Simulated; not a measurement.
# LiWN2 (R3m): reference runs

How does LiWN2 come out in PBE? The cell is run as given and disturbed.

Program: an electronic-structure code. These are calculated values, not measurements. Logs are shortened: lines on timing, memory, paths and dates and some standing lists are left out, and cuts for length are marked.

## 1. Starting point

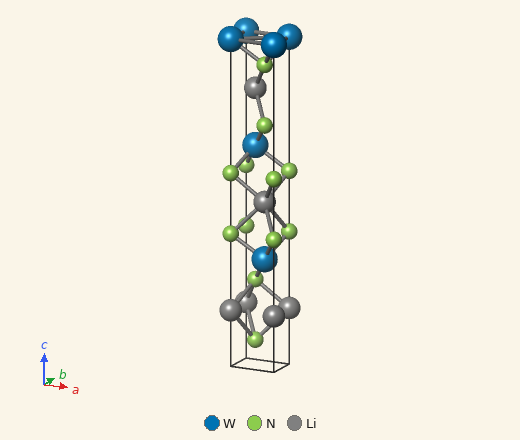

The structure, seen slightly off an axis (tungsten blue, nitrogen green, lithium grey).

The cell comes from a database or a generator and needn't be the stable form of this composition.

## 2. Single point, PBE

Contents of input.yaml:

```yaml
crystal:
  lattice:
    - [1.4804461043, 0.8547359568, 5.403350922]
    - [-1.4804461043, 0.8547359568, 5.403350922]
    - [0.0, -1.7094719137, 5.403350922]
  atoms:
    - { symbol: W, position: [0.003314, 0.003314, 0.003314] }
    - { symbol: "N", position: [0.411516, 0.411516, 0.411516] }
    - { symbol: "N", position: [0.596076, 0.596076, 0.596076] }
    - { symbol: Li, position: [0.829095, 0.829095, 0.829095] }
hamiltonian:
  xc: pbe
  pseudopotentials: { kind: paw }
kpoints:
  mp_grid: { grid: [10, 10, 10] }
scf:
  occupations: { method: fermi_dirac, width: 0.05 }
output:
  forces: true
  stress: true
  eigenvalues: true
  write_density: true
  write_potential: true
  elf: true
  volumetric_format: npy
```

Potentials or basis: built-in PAW.

Started as:

```
> dft run input.yaml --threads 2 --pin off --max-ram 5120MiB --backend cpu --events-out ev --progress --plain --runs-dir out
```

Output:

```text
Warning: RAYON_NUM_THREADS=2 ignored (pool sized by the plan → 2); use --threads N
basis.fft_grid_basis auto: the FFT boxes are laid along the combinations [[1, -1, 0], [0, 1, 0], [0, -1, 1]] of the cell's own vectors, 2.961, 5.667 and 2.961 Å long. The dense box has 20×40×20 points. Along the cell's own vectors, as sized, it would have 40×40×40, 4.00 times as many. Of the 6 symmetry operations that the crystal satisfies within crystal.symmetry.tolerance (time reversal apart; of a slab, those that keep its plane) the dense box along the cell's own vectors carries 6, and the one as laid loses 4 of those. basis.fft_grid_basis: typed keeps the cell's own vectors: state it where this run's energies or levels are differenced outside the engine with another run's, or held beside a run that keeps those vectors. Those combinations have planes normal to reciprocal vector 3, as the cell's own vectors have. Each planar average written beside output.write_density, output.write_potential has a row for each plane of the box: 20. The volumetric files lie along those combinations, not along the cell's own vectors: a cube or XSF file states them, and fields.json those of NumPy files.
Engine: dft, x86_64-unknown-linux-gnu
Pseudopotentials: kind: paw
Pseudopotential: W, paw, valence charge 14, recommended cutoff 420 eV (normal), W.paw
Pseudopotential: N, paw, valence charge 5, recommended cutoff 420 eV (normal), N.paw
Pseudopotential: Li, paw, valence charge 3, recommended cutoff 420 eV (normal), Li.paw
Functional definition: PBE
  parameter kappa = 0.804
  parameter beta = 0.06672455060314922
  exchange = pbe_x(kappa = kappa, mu = beta*pi^2/3)
  correlation = pbe_c(beta = beta)
Crystal: 4 atoms, lattice volume = 41.024 Å³
Basis set: ecut = 420 eV, 793 PW (Γ), FFT grids on a1−a2, a2, −a2+a3, exchange–correlation on 40×80×40 points (8 copies of the dense FFT grid, shifted against one another)
Bands: 18, of which v1, the nominal top of the filled ones, is band 14 counted from 1 (13 counted from 0)
Symmetry: 6 space group operations
Space group: R3m (ITA 160), of the structure as read, at distance tolerance 3.4e-5 Å
k-points: 116 of 1000 (time reversal used)
Non-local potential: W, projectors of the file, l = 0: 3, l = 1: 2, l = 2: 2, l = 3: 1
Non-local potential: N, projectors of the file, l = 0: 2, l = 1: 2, l = 2: 1
Non-local potential: Li, projectors of the file, l = 0: 3, l = 1: 2, l = 2: 1
PAW form: soft (Blöchl's): semilocal exchange-correlation on the pseudo side does not see the compensation charge
PAW one-centre angular grid: W, 590 points (default); XC on 64 Gauss nodes
PAW one-centre angular grid: N, 110 points (default); XC on 64 Gauss nodes
PAW one-centre angular grid: Li, 110 points (default); XC on 64 Gauss nodes
Initial density: superposition of atomic densities (neutral atoms: chi_scale 0, normalization atom), corrected by the library's trained network
Initial wavefunctions: pseudopotential atomic-orbital guess
Functional: x = pbe(κ = 0.804, μ = 0.2195149727645171), c = pbe(β = 0.06672455060314922)
SCF iter   1: F=—  HF=-11359.454971 eV  |F-HF|=—  |Δ(HF+E_count)|=         —  Δρ=8.60e-3  dr2=3.74e-2  ethr=1.77e-3  ⟨swp⟩=5.9  Hψ=10607  notcnv=0
preconditioner: auto → LDOS  [metal: Δε(μ)=0.015 eV  Ē_g=10.138 eV  σ=0.050 eV  W_gap=0.07  n_scr=10 (ndim 8)  ℏωp=23.9 eV  f_vac=0.024  D(μ)=1.66/eV (n_scr^D=16)  β→1.0]
SCF iter   2: F=—  HF=-11359.450041 eV  |F-HF|=—  |Δ(HF+E_count)|=   4.93e-3  Δρ=5.62e-3  dr2=1.32e-2  ethr=1.38e-4  ⟨swp⟩=2.0  Hψ=4292  notcnv=0
SCF iter   3: F=—  HF=-11359.445715 eV  |F-HF|=—  |Δ(HF+E_count)|=   4.33e-3  Δρ=6.89e-4  dr2=2.48e-4  ethr=4.88e-5  ⟨swp⟩=2.0  Hψ=3584  notcnv=0
SCF iter   4: F=—  HF=-11359.445715 eV  |F-HF|=—  |Δ(HF+E_count)|=   8.63e-8  Δρ=1.48e-4  dr2=7.05e-6  ethr=9.18e-7  ⟨swp⟩=2.2  Hψ=2856  notcnv=0
SCF iter   5: F=—  HF=-11359.445715 eV  |F-HF|=—  |Δ(HF+E_count)|=   4.85e-7  Δρ=2.85e-5  dr2=2.78e-7  ethr=2.61e-8  ⟨swp⟩=2.2  Hψ=3027  notcnv=0
SCF iter   6: F=-11359.445715 eV  HF=-11359.445715 eV  |F-HF|=6.77e-9  |Δ(HF+E_count)|=   1.24e-7  Δρ=5.14e-6  dr2=1.34e-8  ethr=3.70e-10  ⟨swp⟩=9.7  Hψ=14206  notcnv=0
SCF 1 converged in 6 iterations: F = -11359.445715 eV  dr2 = 1.34e-8
SCF converged after 6 iterations
Free energy (F): -11359.445715 eV
Harris-Foulkes:  -11359.445715 eV  (|F-HF|=6.77e-9)
Internal energy: -11359.431876 eV  (E = F + TS)
E sigma→0 (E₀):  -11359.438796 eV
Entropy (-TS):   -0.013839 eV (-3.460 meV/atom)
Fermi energy:    12.898739 eV
--- Per-component energies (eV) ---
  E_band       = -245.941436
  E_kinetic    = 731.581380
  E_local      = -1714.350224  (includes V_loc(G=0)·N_el)
  E_nonlocal   = 56.805130
  E_hartree    = 630.058363
  E_xc         = -398.190427
  E_vxc        = -405.755139  (∫ρ·V_xc dr)
  E_paw        = -8836.709317  (= ΣΔE_a)
  E_vpaw       = -174.336112  (= ΣTr[D̂ρ^β])
  E_aug_tail   = 0.000171  (compensation charges beyond the density's cutoff)
  E_ewald      = -1828.626951
  E_smearing   = -0.013839  (= −TS)
  E_closure    = -0.000000  (closes the sum)
  Σ components = -11359.445715   (vs F -11359.445715, Δ=0.00e0)
--- Forces (eV/Å), atoms counted from 1 ---
  atom   1  W      0.00000000     0.00000000    -0.01787279
  atom   2  N     -0.00000000     0.00000000    -0.15077182
  atom   3  N      0.00000000    -0.00000000     0.17330307
  atom   4  Li    -0.00000000     0.00000000    -0.00469274
  max |Σ_I F_I| component: 3.43e-5 eV/Å
--- Stress (GPa, compression-positive) ---
       -2.126089       0.000000      -0.000000
        0.000000      -2.126089      -0.000000
       -0.000000      -0.000000      -2.050451
  P = ⅓ Tr σ = -2.1009 GPa (-21.009 kbar)
--- Band table (eV; the first three rows and the last of 116) ---
  k-point 0: bands = ["-62.4398", "-32.6879", "-26.6270", "-26.4437", "-26.4437", "-3.9485", "-1.3068", "5.2772", "7.4214", "7.4214", "10.8071", "11.7134", "11.7134", "12.6431", "12.6431", "13.6718", "17.9743", "18.5698"]
  k-point 1: bands = ["-62.4354", "-32.6861", "-26.6141", "-26.5149", "-26.4593", "-3.7360", "-1.3852", "5.5044", "7.1640", "7.5774", "10.5847", "11.0726", "11.1640", "12.9013", "13.3312", "13.8532", "18.0236", "18.5225"]
  k-point 2: bands = ["-62.4236", "-32.6813", "-26.6982", "-26.5797", "-26.5001", "-3.1719", "-1.5798", "6.1027", "6.8314", "7.9090", "8.8714", "10.4233", "11.5063", "12.7273", "14.1695", "14.3134", "17.7277", "18.6195"]
  k-point 115: bands = ["-62.4398", "-32.6883", "-26.6261", "-26.4437", "-26.4437", "-3.8457", "-1.5511", "6.0355", "7.3894", "7.3894", "9.2498", "11.8476", "11.8476", "12.6438", "12.6438", "14.7676", "18.3542", "18.3542"]
```

rho_z.tsv:

```text
# z_ang	rho[e/angstrom^3]
# format = dft-planar-average/11
# lattice	1.480446104	0.854735957	5.403350922
# lattice	-1.480446104	0.854735957	5.403350922
# lattice	0.000000000	-1.709471914	5.403350922
# sites	4
# site	74	0.000000000	-0.000000000	0.053720115
# site	7	0.000000000	-0.000000000	6.670696074
# site	7	0.000000000	-0.000000000	9.662423413
# site	3	0.000000000	-0.000000000	13.439673698
0.000000	7.342765e-1
0.283366	7.047896e-1
0.566732	6.791700e-1
0.850098	6.367116e-1
1.133464	5.833815e-1
1.416830	5.435322e-1
[... 12 lines left out ...]
5.100586	8.315819e-1
5.383952	7.835135e-1
```

Run time: 4.9 s. Hardware: 2 threads of Intel Xeon at 2.70GHz, shared host; peak memory 0.43 GiB.

Results:

- Free energy: -11359.4457 eV
- Pressure: -2.1 GPa
- Largest force: 0.173 eV/Å
- Band gap on the k mesh: none (metal or under the smearing width)

Forces in eV/Å, atoms in the order of the input:
```
W    0.000  0.000 -0.018
N    0.000  0.000 -0.151
N    0.000  0.000  0.173
Li   0.000  0.000 -0.005
```

Axes a, b and c in the maps are those of the conventional cell.

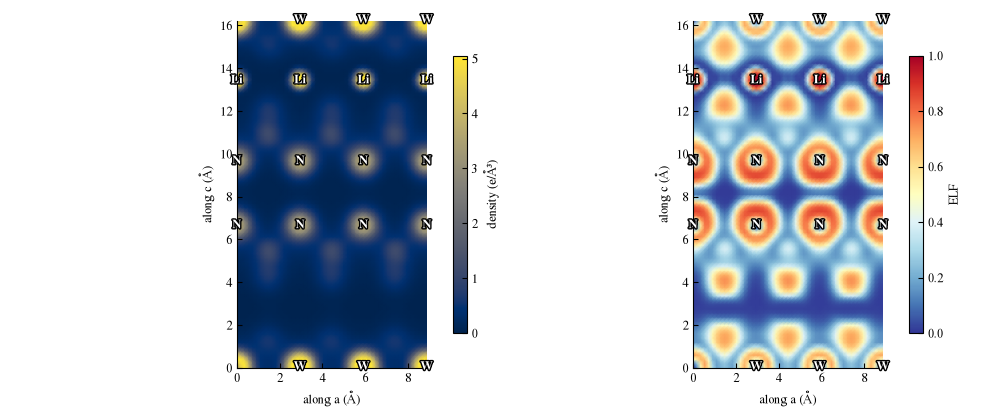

Density (left) and ELF (right) in the ac plane at y = 0.000 (fractional), which holds W and N and Li. Only atoms in the plane are labelled; the density scale stops at 5.05 e/Å³. Both are smooth PAW fields of the valence electrons: close to the nuclei they are not physical.

The highest ELF values outside the cores: 0.87 beside N, off the lines to its neighbours, 0.7 Å from N; 0.86 on the N–Li line, 0.7 Å from N; 0.86 in the shell around N, 0.7 Å from N.

Caveat: the pressure holds a Pulay correction of +0.5 GPa for the finite cutoff. Spin-orbit coupling is left out, which matters for the levels of W.

## 3. Single point, PBE (atoms moved at random, drawn with an rms of 0.05 Å)

Contents of input.yaml:

```yaml
crystal:
  lattice:
    - [1.4804461043, 0.8547359568, 5.403350922]
    - [-1.4804461043, 0.8547359568, 5.403350922]
    - [0.0, -1.7094719137, 5.403350922]
  atoms:
    - { symbol: W, position: [0.006121, 0.004541, 0.007757] }
    - { symbol: "N", position: [0.42289, 0.391819, 0.417467] }
    - { symbol: "N", position: [0.596084, 0.588524, 0.596211] }
    - { symbol: Li, position: [0.820455, 0.829116, 0.835142] }
hamiltonian:
  xc: pbe
  pseudopotentials: { kind: paw }
kpoints:
  mp_grid: { grid: [10, 10, 10] }
scf:
  occupations: { method: fermi_dirac, width: 0.05 }
output:
  forces: true
  stress: true
  eigenvalues: true
```

Potentials or basis: built-in PAW.

Started as:

```
> dft run input.yaml --threads 2 --pin off --max-ram 5120MiB --backend cpu --events-out ev --progress --plain --runs-dir out
```

Wall time 12 s (2 threads of Intel Xeon at 2.70GHz, shared host); peak memory 0.66 GiB.

The run converged. Its results:

```yaml
Free_energy: -11359.3505 eV
Pressure: -3.0 GPa
Largest_force: 2.280 eV/Å
Band_gap_on_the_k_mesh: none (metal or under the smearing width)
```

Forces on the atoms (eV/Å):
```
W    0.080  0.012 -2.278
N   -0.226  0.026  0.573
N    0.101 -0.037  1.393
Li   0.045 -0.002  0.312
```

Stress tensor (GPa, compression positive):
```
-2.60  1.34 -1.28
 1.34 -2.01  0.32
-1.28  0.32 -4.48
```

Levels at points of the mesh, in eV from the Fermi level:
```tsv
k point	band 11	band 12	band 13	band 14	band 15	band 16	band 17	band 18
(0.00, 0.00, 0.00)	-2.03	-1.10	-1.07	-0.25	-0.10	0.77	5.03	5.48
(0.00, 0.00, -0.50)	-4.61	-3.27	-1.86	-0.66	2.42	3.03	5.86	6.07
(0.00, -0.50, 0.00)	-4.64	-3.24	-1.83	-0.54	2.43	3.05	6.01	6.07
(0.00, -0.50, -0.50)	-4.65	-2.13	-2.08	-1.29	2.42	3.00	5.87	6.37
(-0.50, 0.00, 0.00)	-4.59	-3.26	-1.87	-0.71	2.42	3.02	5.84	6.01
(-0.50, 0.00, -0.50)	-4.69	-2.09	-2.04	-1.14	2.43	3.03	5.95	6.52
(-0.50, -0.50, 0.00)	-4.65	-2.13	-2.06	-1.26	2.42	3.01	5.88	6.42
(-0.50, -0.50, -0.50)	-3.58	-0.97	-0.94	-0.25	-0.10	1.85	5.17	5.49
```

Caveat: the pressure holds a Pulay correction of +0.5 GPa for the finite cutoff.
